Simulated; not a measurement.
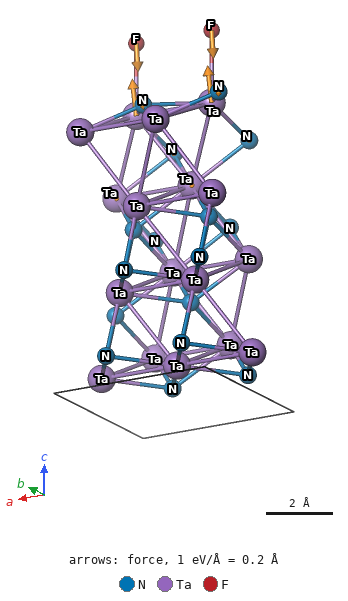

Starting geometry of a slab of composition Ta8N8F (cut from the P6_3/mmc phase) with the computed forces as orange arrows. A ball-and-stick model of the 2 × 1 repeat of the cell, outlined in the plane, without the vacuum (origin shifted), seen from a free direction.

Case: F put at a top Ta site. The slab is the (1 0 1) face of TaN with F on it. 8 atoms are held fixed.

The calculation used DFT r2SCAN, scalar-relativistic, plane waves, PAW. (plane-wave cutoff 500 eV; k-point mesh 10 × 5 × 1; occupations gaussian; smearing width 0.1 eV; no spin polarisation; dipole correction; atoms relaxed in a fixed cell; force threshold 0.03 eV/Å; at most 70 steps)

**What follows when this structure is relaxed?**

It isn't relaxed: the largest force vector, on a Ta atom, is 5.82 eV/Å. The final displacements follow the starting forces only in part (cosine between the two patterns 0.32). The largest move is that of the F atom, 0.78 Å at 19° to the normal (−c side). By element the largest moves are F 0.78 Å, Ta 0.47 Å, N 0.43 Å. The cell doesn't change. Some distances before and after: F–Ta 2.280 → 1.868 Å, N–Ta 2.226 → 2.460 Å, Ta–Ta 2.931 → 3.137 Å, Ta–Ta 3.012 → 2.846 Å. Among the angles between lasting bonds that change: Ta–N–Ta 158.8° → 149.3°, Ta–N–Ta 81.2° → 90.1°, Ta–N–Ta 133.3° → 139.7°. The energy falls by 1.884 eV per cell of the calculation in 11 accepted moves (12 points after the start). The largest force component left free by the constraints goes from 5.7 to 0.0093 eV/Å. The line search rejected the trial step at point 8 of the run, counted from 0.

Limits of the set-up: the cell has an odd number of electrons but was run without spin polarisation; the periodic images lie only 2.9 Å apart, so the values are limited by the cell's size.

Cost: the r2SCAN relaxation behind this (17 atoms in its input) needed 16 min of wall time on 4 threads of Intel Xeon Platinum 8375C (Ice Lake), with a peak memory of 3.4 GiB. Command: `dft run input.yaml --threads 4 --pin off --max-ram 10240MiB --backend cpu --events-out ev --progress --plain --runs-dir out`. The host was shared, and the program was a development build.
